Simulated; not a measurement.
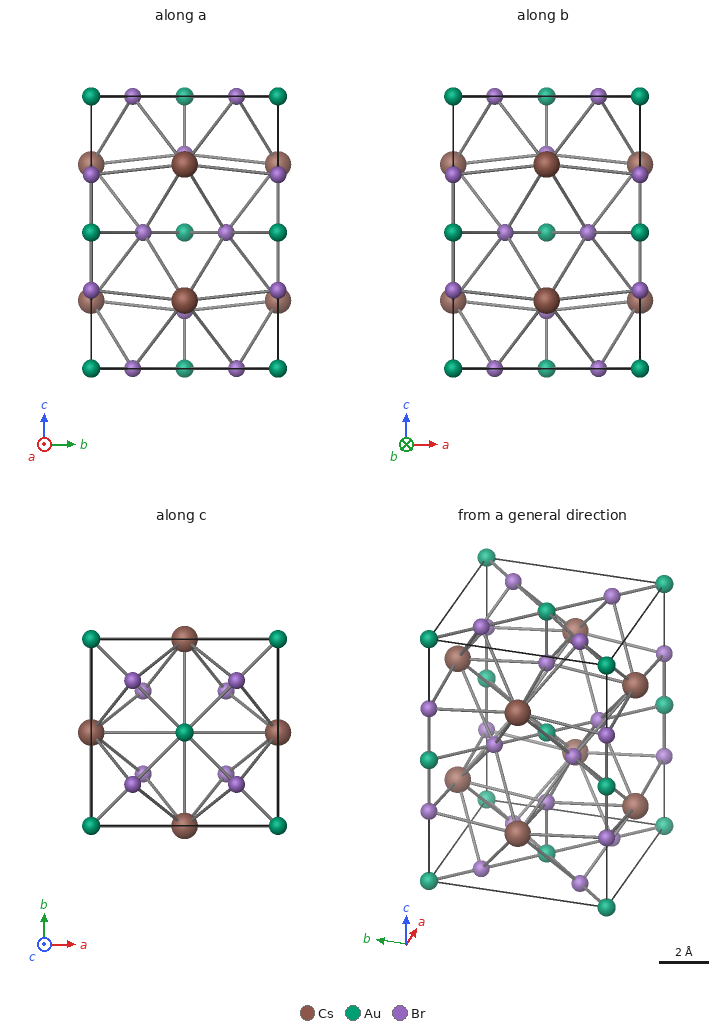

An orthographic ball-and-stick view of the structure, along the a axis, along the b axis, along the c axis and from a general direction. One conventional unit cell is framed, with atoms on its boundary repeated.

A stick is drawn for Au–Br up to 3.07 Å, Br–Cs up to 4.73 Å (cut-off distances).

> Count the atoms and give the formula.

CsAuBr3. The cell holds 4 Cs, 4 Au, 12 Br, counting shared atoms by their share.

> Identify the Bravais lattice.

Body-centred tetragonal.

> What space-group symmetry does the structure have?

I4/mmm (No. 139), with Cs on 4d, Au on 2a, Au on 2b, Br on 8h and Br on 4e.

The structure was taken from a measured structure from the Crystallography Open Database. Earlier steps of the study may have refined or changed the cell and positions. It went into a calculation with the program.

Time and hardware: the PBEsol single point behind this (10 atoms in its input) took 9 s (wall time) on 2 threads of Arm Neoverse V2, with a peak memory of 0.72 GiB. The host was shared with other jobs. The program was a development build.
